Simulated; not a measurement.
**Single-point calculation of ZrAs2**

- system: ZrAs2 (Pnma, 12 atoms in the cell)
- method: DFT PBE, scalar-relativistic, plane waves, PAW; levels and slopes on a dense k mesh at the converged density, no spin polarisation

The structure derives from an entry of the Crystallography Open Database. Figures and captions count atoms from 1; the log counts them from 0 in places.

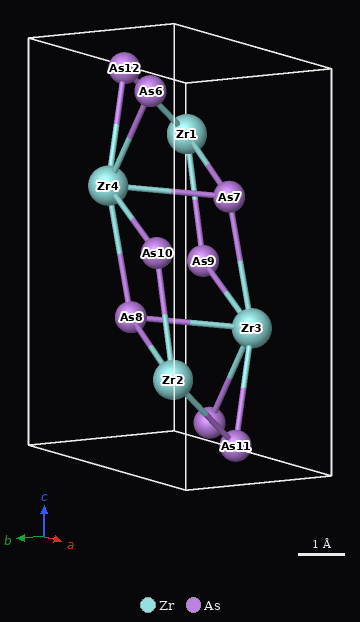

Fig. 1: The structure (ball-and-stick view of the cell of the calculation, seen at an oblique angle; atoms are numbered from 1 in the order of the input).

Results in brief:

| quantity | value |
| --- | --- |
| outcome | converged |
| space group (tolerance 0.01 Å) | Pnma (62) |
| electrons treated | 168 |
| free energy | −55594.6197 eV |
| Fermi energy | 14.430 eV |
| pressure | 2.96 GPa |
| largest force (length of the vector) | 0.404 eV/Å |
| hardware | 4 threads of Intel Xeon @ 2.50GHz (Skylake/Cascade Lake), 32 GiB of memory available, shared host |
| wall time | 3.5 min (CPU time 13 min) |
| peak memory | 4.3 GiB |

The input:
```yaml
crystal:
  lattice:
    - [6.801, 0.0, 0.0]
    - [0.0, 3.689, 0.0]
    - [0.0, 0.0, 9.027]
  atoms:
    - { symbol: Zr, position: [0.775, 0.75, 0.841] }
    - { symbol: Zr, position: [0.225, 0.25, 0.159] }
    - { symbol: Zr, position: [0.725, 0.25, 0.341] }
    - { symbol: Zr, position: [0.275, 0.75, 0.659] }
    - { symbol: As, position: [0.919, 0.75, 0.148] }
    - { symbol: As, position: [0.081, 0.25, 0.852] }
    - { symbol: As, position: [0.581, 0.25, 0.648] }
    - { symbol: As, position: [0.419, 0.75, 0.352] }
    - { symbol: As, position: [0.878, 0.75, 0.541] }
    - { symbol: As, position: [0.122, 0.25, 0.459] }
    - { symbol: As, position: [0.622, 0.25, 0.041] }
    - { symbol: As, position: [0.378, 0.75, 0.959] }
basis:
  ecutwfc: 420
kpoints:
  mp_grid: { grid: [6, 12, 6] }
hamiltonian:
  xc: pbe
scf:
  occupations: { method: gaussian, width: 0.05 }
output:
  forces: true
  eigenvalues: true
  eigenstates:
    nscf_kmesh: { grid: [12, 22, 10] }
    top_band: c6
    de_dk: true
    localisation: true
  stress: true
checkpoint:
  write: ck
  compress: false
  write_wavefunctions: false
  write_every: 100000
```

Run as:
```bash
dft run input.yaml --threads 4 --pin off --max-ram 10240MiB --backend cpu --events-out ev --progress --plain --runs-dir out
```

Output:
```
Engine: dft, x86_64-unknown-linux-gnu
Pseudopotentials: kind: paw
Pseudopotential: Zr, paw, valence charge 12, recommended cutoff 420 eV (normal), Zr.paw
Pseudopotential: As, paw, valence charge 15, recommended cutoff 420 eV (normal), As.paw
Functional definition: PBE
  parameter kappa = 0.804
  parameter beta = 0.06672455060314922
  exchange = pbe_x(kappa = kappa, mu = beta*pi^2/3)
  correlation = pbe_c(beta = beta)
Crystal: 12 atoms, lattice volume = 226.477 Å³
Basis set: ecut = 420 eV, 4413 PW (Γ), exchange–correlation on 96×50×128 points (8 copies of the dense FFT grid, shifted against one another)
Bands: 101, of which v1, the nominal top of the filled ones, is band 84 counted from 1 (83 counted from 0)
Symmetry: 8 space group operations
Space group: Pnma (ITA 62), of the structure as read, at distance tolerance 6.1e-5 Å
k-points: 112 of 432
Non-local potential: Zr, projectors of the file, l = 0: 3, l = 1: 2, l = 2: 2, l = 3: 2
Non-local potential: As, projectors of the file, l = 0: 2, l = 1: 2, l = 2: 3, l = 3: 1
PAW form: soft (Blöchl's): semilocal exchange-correlation on the pseudo side does not see the compensation charge
PAW one-centre angular grid: Zr, 590 points (default); XC on 64 Gauss nodes
PAW one-centre angular grid: As, 590 points (default); XC on 64 Gauss nodes
Initial density: superposition of atomic densities (neutral atoms: chi_scale 0, normalization atom), corrected by the library's trained network
Initial wavefunctions: pseudopotential atomic-orbital guess
Functional: x = pbe(κ = 0.804, μ = 0.2195149727645171), c = pbe(β = 0.06672455060314922)
SCF iter   1: F=—  HF=-55594.610648 eV  |F-HF|=—  |Δ(HF+E_count)|=         —  Δρ=3.64e-3  dr2=1.67e-2  ethr=1.77e-3  ⟨swp⟩=5.9  Hψ=41226  notcnv=0  defer=27
preconditioner: auto → Kerker (q_TF=auto, 2.596 Å⁻¹)  [metal: Δε(μ)=0.011 eV  Ē_g=7.703 eV  σ=0.050 eV  W_gap=0.12  n_scr=64 (ndim 8)  ℏωp=18.5 eV  f_vac=0.000  D(μ)=1.81/eV (n_scr^D=8)]
SCF iter   2: F=—  HF=-55594.616016 eV  |F-HF|=—  |Δ(HF+E_count)|=   5.37e-3  Δρ=2.19e-3  dr2=6.86e-3  ethr=9.95e-6  ⟨swp⟩=2.8  Hψ=21625  notcnv=0  defer=164
SCF iter   3: F=—  HF=-55594.620525 eV  |F-HF|=—  |Δ(HF+E_count)|=   4.51e-3  Δρ=4.37e-4  dr2=6.77e-4  ethr=4.08e-6  ⟨swp⟩=2.0  Hψ=19095  notcnv=0  defer=164
SCF iter   4: F=—  HF=-55594.619825 eV  |F-HF|=—  |Δ(HF+E_count)|=   7.01e-4  Δρ=2.28e-4  dr2=1.07e-4  ethr=4.03e-7  ⟨swp⟩=2.0  Hψ=19095  notcnv=0  defer=164
SCF iter   5: F=—  HF=-55594.619823 eV  |F-HF|=—  |Δ(HF+E_count)|=   1.26e-6  Δρ=6.81e-5  dr2=1.28e-5  ethr=6.35e-8  ⟨swp⟩=2.0  Hψ=19095  notcnv=0  defer=164
SCF iter   6: F=—  HF=-55594.619711 eV  |F-HF|=—  |Δ(HF+E_count)|=   1.13e-4  Δρ=2.34e-5  dr2=1.28e-6  ethr=7.63e-9  ⟨swp⟩=2.0  Hψ=19095  notcnv=0  defer=164
SCF iter   7: F=—  HF=-55594.619710 eV  |F-HF|=—  |Δ(HF+E_count)|=   6.89e-7  Δρ=6.37e-6  dr2=7.62e-8  ethr=7.62e-10  ⟨swp⟩=2.0  Hψ=19098  notcnv=0  defer=164
SCF iter   8: F=—  HF=-55594.619710 eV  |F-HF|=—  |Δ(HF+E_count)|=   3.86e-8  Δρ=1.60e-6  dr2=8.36e-9  ethr=4.54e-11  ⟨swp⟩=2.0  Hψ=19112  notcnv=0  defer=164
SCF iter   9: F=—  HF=-55594.619710 eV  |F-HF|=—  |Δ(HF+E_count)|=   8.48e-9  Δρ=7.14e-7  dr2=1.40e-9  ethr=4.98e-12  ⟨swp⟩=2.0  Hψ=19095  notcnv=0  defer=164
SCF iter  10: F=—  HF=-55594.619710 eV  |F-HF|=—  |Δ(HF+E_count)|=  9.46e-11  Δρ=1.67e-7  dr2=1.38e-10  ethr=1.00e-12  ⟨swp⟩=2.0  Hψ=16848  notcnv=0  defer=164
SCF iter  11: F=—  HF=-55594.619710 eV  |F-HF|=—  |Δ(HF+E_count)|=  7.28e-12  Δρ=5.28e-8  dr2=1.45e-11  ethr=1.00e-12  ⟨swp⟩=1.0  Hψ=10126  notcnv=0  defer=164
SCF iter  12: F=-55594.619710 eV  HF=-55594.619710 eV  |F-HF|=0.00e0  |Δ(HF+E_count)|=  7.28e-12  Δρ=1.24e-8  dr2=6.15e-13  ethr=1.00e-12  ⟨swp⟩=8.9  Hψ=50545  notcnv=0
SCF 1 converged in 12 iterations: F = -55594.619710 eV  dr2 = 6.15e-13
  greatest PAW one-centre occupation: 0.999 electrons in one spin orbital (limit 2), on the As atom at site 9 (counted from 0), in its partial waves of l = 2
```

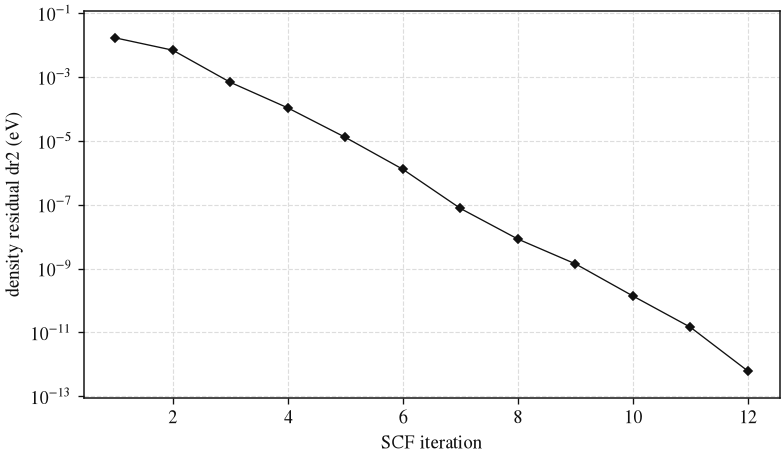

Fig. 2: Convergence of the self-consistent field: density residual dr2 against the SCF iteration. The residual falls at every step.

```
NSCF: frozen V_eff on 504 k-points
SCF converged after 12 iterations
Free energy (F): -55594.619710 eV
Harris-Foulkes:  -55594.619710 eV  (|F-HF|=0.00e0)
Internal energy: -55594.617491 eV  (E = F + TS)
E sigma→0 (E₀):  -55594.618600 eV
Entropy (-TS):   -0.002219 eV (-0.185 meV/atom)
Fermi energy:    14.430295 eV
--- Per-component energies (eV) ---
  E_band       = -1789.715886
  E_kinetic    = 2170.899951
  E_local      = -14276.157823  (includes V_loc(G=0)·N_el)
  E_nonlocal   = -5046.070621
  E_hartree    = 7620.292890
  E_xc         = -1291.391494
  E_vxc        = -1413.073654  (∫ρ·V_xc dr)
  E_paw        = -26498.068260  (= ΣΔE_a)
  E_vpaw       = 1534.100331  (= ΣTr[D̂ρ^β])
  E_aug_tail   = 0.000162  (compensation charges beyond the density's cutoff)
  E_ewald      = -18274.122296
  E_smearing   = -0.002219  (= −TS)
  E_closure    = 0.000000  (closes the sum)
  Σ components = -55594.619710   (vs F -55594.619710, Δ=0.00e0)
--- Forces (eV/Å), atoms counted from 1 ---
  atom   1  Zr    -0.14555657     0.00000000    -0.37724656
  atom   2  Zr     0.14555657     0.00000000     0.37724656
  atom   3  Zr     0.14555657     0.00000000    -0.37724656
  atom   4  Zr    -0.14555657     0.00000000     0.37724656
  atom   5  As    -0.15840957    -0.00000000     0.06527903
  atom   6  As     0.15840957    -0.00000000    -0.06527903
  atom   7  As     0.15840957    -0.00000000     0.06527903
  atom   8  As    -0.15840957    -0.00000000    -0.06527903
  atom   9  As     0.12206491    -0.00000000     0.30156857
  atom  10  As    -0.12206491     0.00000000    -0.30156857
  atom  11  As    -0.12206491     0.00000000     0.30156857
  atom  12  As     0.12206491    -0.00000000    -0.30156857
  max |Σ_I F_I| component: 5.55e-17 eV/Å
--- Stress (GPa, compression-positive) ---
        2.792201       0.000000       0.000000
        0.000000       3.076386       0.000000
        0.000000       0.000000       2.997903
  P = ⅓ Tr σ = 2.9555 GPa (29.555 kbar)
--- Band table (eV; the first three rows and the last of 112) ---
  k-point 0: bands = ["-34.8829", "-34.8818", "-34.8760", "-34.8759", "-21.7734", "-21.7734", "-21.7431", "-21.7425", "-21.6942", "-21.6939", "-21.6633", "-21.6633", "-21.6347", "-21.6343", "-21.6237", "-21.6234", "-21.6136", "-21.6124", "-21.6016", "-21.6015", "-21.6014", "-21.6011", "-21.5608", "-21.5606", "-20.9533", "-20.9528", "-20.9523", "-20.9518", "-20.9473", "-20.9469", "-20.9465", "-20.9462", "-20.9333", "-20.9328", "-20.9315", "-20.9314", "-20.9283", "-20.9280", "-20.9234", "-20.9233", "-20.9201", "-20.9199", "-20.9198", "-20.9198", "-13.0540", "-13.0316", "-13.0109", "-12.9924", "-12.9919", "-12.9486", "-12.9222", "-12.9067", "-12.8700", "-12.8630", "-12.8508", "-12.8504", "0.1814", "0.9045", "2.8103", "3.0076", "3.4029", "3.4328", "5.2539", "5.2953", "9.1564", "9.4207", "9.6453", "9.7145", "10.4936", "10.7573", "11.1469", "11.2416", "11.6219", "11.9153", "12.0386", "12.3156", "12.4334", "12.7078", "12.7247", "12.8626", "13.0134", "13.4547", "13.8881", "14.0673", "14.4556", "14.9555", "15.2545", "15.2989", "15.4671", "15.8125", "15.9241", "15.9661", "16.3223", "16.6599", "16.6943", "16.7883", "16.9730", "17.3016", "17.5238", "17.6755", "17.8597"]
  k-point 1: bands = ["-34.8828", "-34.8819", "-34.8760", "-34.8759", "-21.7734", "-21.7734", "-21.7430", "-21.7426", "-21.6942", "-21.6939", "-21.6633", "-21.6633", "-21.6346", "-21.6344", "-21.6236", "-21.6234", "-21.6135", "-21.6125", "-21.6016", "-21.6014", "-21.6014", "-21.6011", "-21.5607", "-21.5606", "-20.9533", "-20.9529", "-20.9522", "-20.9518", "-20.9473", "-20.9469", "-20.9465", "-20.9462", "-20.9332", "-20.9328", "-20.9315", "-20.9314", "-20.9282", "-20.9280", "-20.9234", "-20.9233", "-20.9201", "-20.9199", "-20.9198", "-20.9198", "-13.0526", "-13.0332", "-13.0099", "-12.9933", "-12.9893", "-12.9518", "-12.9207", "-12.9075", "-12.8696", "-12.8636", "-12.8507", "-12.8504", "0.2205", "0.8420", "2.8419", "3.0164", "3.3913", "3.4312", "5.2648", "5.2908", "9.0593", "9.2778", "9.5235", "10.0805", "10.6251", "10.7797", "11.0628", "11.1162", "11.7576", "12.0684", "12.1200", "12.2051", "12.3743", "12.6391", "12.7470", "12.7592", "13.0170", "13.3504", "13.9763", "13.9960", "14.5856", "15.0280", "15.2321", "15.3097", "15.5896", "15.7442", "15.7686", "16.2098", "16.2212", "16.2435", "16.5205", "16.8598", "17.0296", "17.5456", "17.6534", "17.7957", "17.8394"]
  k-point 2: bands = ["-34.8826", "-34.8821", "-34.8759", "-34.8759", "-21.7734", "-21.7734", "-21.7429", "-21.7427", "-21.6941", "-21.6940", "-21.6633", "-21.6633", "-21.6346", "-21.6344", "-21.6236", "-21.6234", "-21.6133", "-21.6127", "-21.6015", "-21.6014", "-21.6014", "-21.6012", "-21.5607", "-21.5606", "-20.9533", "-20.9530", "-20.9521", "-20.9519", "-20.9472", "-20.9470", "-20.9464", "-20.9463", "-20.9332", "-20.9329", "-20.9314", "-20.9314", "-20.9282", "-20.9281", "-20.9234", "-20.9234", "-20.9201", "-20.9200", "-20.9198", "-20.9198", "-13.0487", "-13.0376", "-13.0068", "-12.9970", "-12.9812", "-12.9599", "-12.9173", "-12.9099", "-12.8684", "-12.8649", "-12.8505", "-12.8503", "0.3322", "0.6859", "2.9149", "3.0224", "3.3766", "3.4181", "5.2838", "5.2872", "8.9276", "8.9982", "9.7151", "10.1723", "10.8432", "10.9711", "11.0364", "11.0734", "11.8891", "11.9802", "12.1583", "12.2319", "12.4788", "12.5407", "12.5416", "12.6097", "13.0921", "13.1448", "13.9427", "14.2714", "14.5915", "15.0435", "15.2137", "15.4826", "15.4864", "15.6383", "15.7696", "15.8843", "16.1273", "16.1940", "16.8138", "16.9783", "17.1579", "17.5601", "17.6456", "17.6680", "17.8065"]
  k-point 111: bands = ["-34.8706", "-34.8706", "-34.8706", "-34.8706", "-21.7261", "-21.7261", "-21.7261", "-21.7261", "-21.7156", "-21.7156", "-21.7156", "-21.7156", "-21.6331", "-21.6331", "-21.6331", "-21.6331", "-21.6040", "-21.6040", "-21.6040", "-21.6040", "-21.5734", "-21.5734", "-21.5734", "-21.5734", "-20.9538", "-20.9538", "-20.9538", "-20.9538", "-20.9447", "-20.9447", "-20.9447", "-20.9447", "-20.9323", "-20.9323", "-20.9323", "-20.9323", "-20.9270", "-20.9270", "-20.9270", "-20.9270", "-20.9177", "-20.9177", "-20.9177", "-20.9177", "-13.0241", "-13.0241", "-13.0241", "-13.0241", "-12.9935", "-12.9935", "-12.9935", "-12.9935", "-12.9166", "-12.9166", "-12.9166", "-12.9166", "2.8546", "2.8546", "2.8546", "2.8546", "3.7710", "3.7710", "3.7710", "3.7710", "8.7042", "8.7042", "8.7042", "8.7042", "10.1187", "10.1187", "10.1187", "10.1187", "11.0097", "11.0097", "11.0097", "11.0097", "12.1389", "12.1389", "12.1389", "12.1389", "12.5228", "12.5228", "12.5228", "12.5228", "16.1162", "16.1162", "16.1162", "16.1162", "16.7214", "16.7214", "16.7214", "16.7214", "17.2302", "17.2302", "17.2302", "17.2302", "18.2772", "18.2772", "18.2772", "18.2772", "19.1151"]
--- Fermi surface from the table of eigenstates, both spin states counted (twice the sheets' area in a run without spin) ---
  How far the three rows differ hints at the mesh's error and does not bound it.
  reading                E - E_F (eV)   area (Å⁻²)  resistivity times mean free path along x, y, z (Ω·m²), under one mean free path over the surface
  by tetrahedra                0.0580        3.421  5.4260e-15  9.6150e-15  2.1107e-14
  by the states' slopes        0.0433        4.273  4.6743e-15  7.2472e-15  1.4848e-14
  on every second point        0.0717        1.456  1.2268e-14  2.1659e-14  6.5676e-14
```

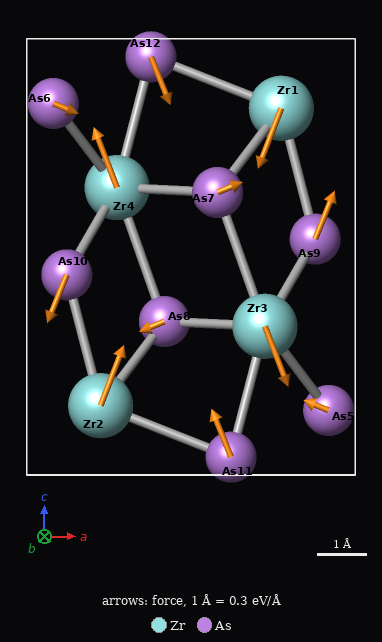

Fig. 3: Forces on the atoms as orange arrows (ball-and-stick view of the cell of the calculation, along the b axis; atoms are numbered from 1 in the order of the input). The largest act on all 4 Zr atoms (0.40 eV/Å); As9, As10, As11, As12 (0.33 eV/Å); As5, As6, As7, As8 (0.17 eV/Å). The geometry is not a stationary point of this energy.
